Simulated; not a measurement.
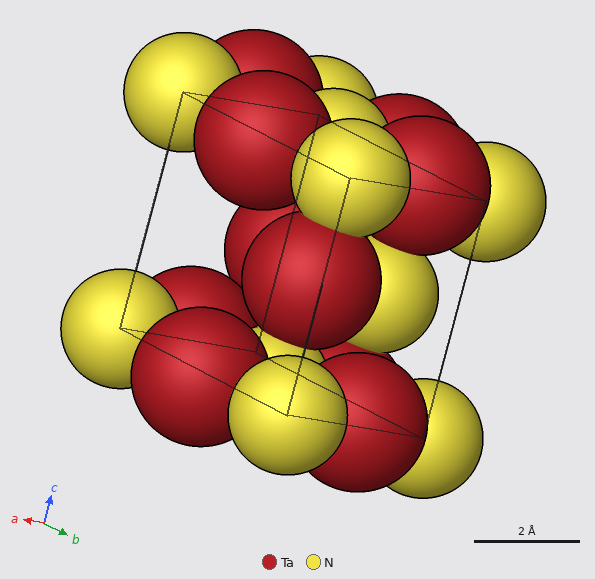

A space-filling rendering, viewed from a general direction. Thin lines show the unit cell, with boundary atoms drawn in all their periodic places.

Ta4N3, a = 4.33 Å, b = 4.33 Å, c = 5.19 Å, α = 113.50°, β = 112.82°, γ = 92.41°.

Method used: unnamed code, DFT PBEsol, scalar-relativistic, plane waves, PAW. It ran with wavefunction cutoff 420 eV, k-points about 0.17 Å⁻¹ apart, Gaussian smearing of 0.15 eV, no spin polarisation.

Question: What is the electronic character?

Answer: No gap: in this calculation bands cross the Fermi level.

Question: Which way would the volume go on relaxing?

Answer: The computed pressure is 4.6 GPa (compressed: it would expand). The stress isn't hydrostatic: its largest component is 6.0 GPa in size.

Origin of the cell: a structure listed in the Materials Project. The cell was then strained or its atoms displaced on purpose. It went into a calculation with the program.

At this level of theory the run's own cell isn't at rest (compressed, at 5 GPa and forces up to 0.8 eV/Å), so its distances can differ from those at equilibrium, the more so the softer the solid.

Run time: the PBEsol single point behind this (7 atoms in its input) needed 2.5 min of wall time on 2 threads of Arm Neoverse V1, with a peak memory of 2 GiB. Launch command: `dft run input.yaml --threads 2 --pin off --max-ram 5120MiB --backend cpu --events-out ev --progress --plain --runs-dir out`. The host was shared, and the program was a development build.
